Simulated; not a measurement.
Structure data:

```yaml
crystal:
  lattice:
    - [3.96567, 0.00000, 0.00000]
    - [-1.98284, 3.43437, 0.00000]
    - [0.00000, 0.00000, 10.43358]
  atoms:
    - { symbol: Ge, position: [0.00000, 0.00000, 0.97199] }
    - { symbol: Ge, position: [0.00000, 0.00000, 0.47199] }
    - { symbol: Ge, position: [0.33333, 0.66667, 0.92031] }
    - { symbol: Ge, position: [0.66667, 0.33333, 0.42031] }
```

Question: What does this file describe?

Answer: The element is germanium. It belongs to space group P6_3mc (No. 186) and has a primitive hexagonal lattice. The cell holds four atoms. Around each Ge lie three Ge at 2.35 Å. The contacts within bonding distance build Ge layers parallel to (001).

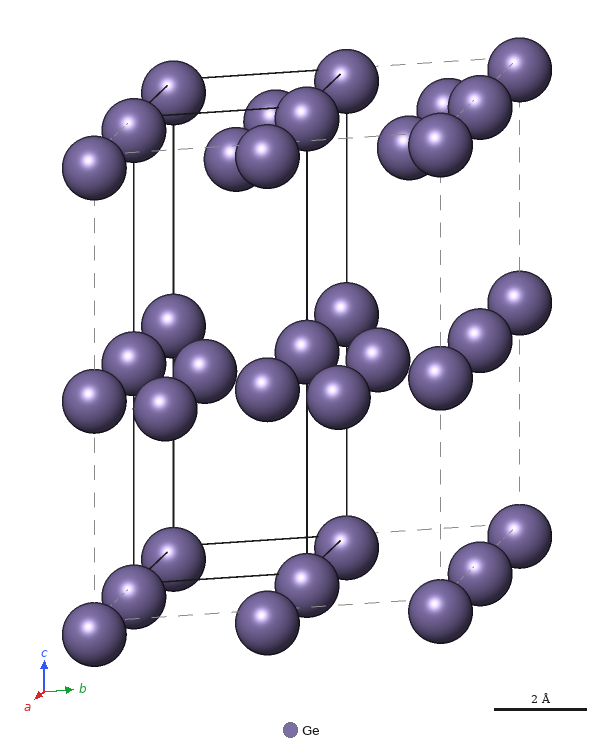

View slightly off an axis, drawn as a spheres-only model. One conventional unit cell is drawn solid; the view covers 2×2×1 cells.

The structure comes from a structure listed in the Materials Project. The cell was then strained or its atoms displaced on purpose. The program was used for an electronic-structure calculation on it.

Time and hardware: the PBE single point behind this (4 atoms in its input) took 23 s of wall time on one thread (processor not recorded). The program was a development build.
